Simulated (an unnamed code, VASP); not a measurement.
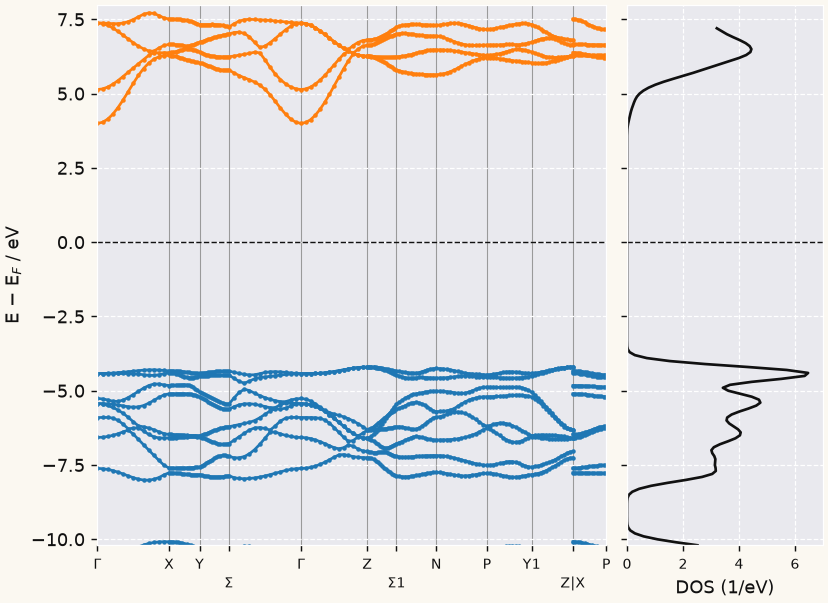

Band structure and density of states. Energies are counted from the Fermi level. The DOS curve is built from the levels of the k mesh with Gaussians 0.55 eV wide, which also blur the band edges; ripples of that width can come from the mesh.

Question: Which of these calculations gave it?
A. rocksalt MgO, space group Fm-3m, 2 atoms in the primitive cell (cubic a = 4.143 Å); LDA
B. zincblende GaSb, space group F-43m (No. 216), 2 atoms in the primitive cell (cubic a = 6.118 Å); RPBE
C. BPO$_{4}$, space group I-4, 6 atoms in the primitive cell (a = 4.332 Å, c = 6.640 Å (tetragonal axes)); r2SCAN

Answer: C. An insulator. The gap along this path is 8.20 eV and indirect, from the valence-band top at Z to the conduction-band bottom at Γ; the smallest direct gap is 8.42 eV, at Γ. At N the top valence band lies only 0.05 eV lower. Two bands meet at the valence-band top at Z: it is doubly degenerate (spin aside). The top valence band spans 0.3 eV and the lowest conduction band 2.3 eV; the flat valence band points to heavy, poorly mobile holes. A body-centred tetragonal lattice: the path Γ–X–Y–Σ–Γ–Z–Σ1–N–P–Y1–Z|X–P runs through the special points of its Brillouin zone.

Level of theory: r2SCAN, unnamed-code PAW, no spin polarisation, no spin-orbit coupling, 9×9×9 k mesh, 500 eV cutoff; code unnamed.

The PAW data sets were made with another functional. LDA, GGA and most meta-GGA functionals understate gaps. In reduced coordinates of the cell that was run, X is (0, 0, 0.5), Y is (−0.213, 0.213, 0.5), Σ is (−0.356, 0.356, 0.356), Z is (0.5, 0.5, −0.5), Σ1 is (0.356, 0.644, −0.356), N is (0, 0.5, 0), P is (0.25, 0.25, 0.25) and Y1 is (0.5, 0.5, −0.213).

Wall times: RPBE band structure in the unnamed code (2 atoms), 5.4 s on 2 threads of Intel Xeon at 2.7 GHz; r2SCAN band structure in the unnamed code (6 atoms), 78 s on 2 threads of Intel Xeon at 2.5 GHz (Skylake/Cascade Lake). The hosts were shared with other jobs. The unnamed code was a development build.
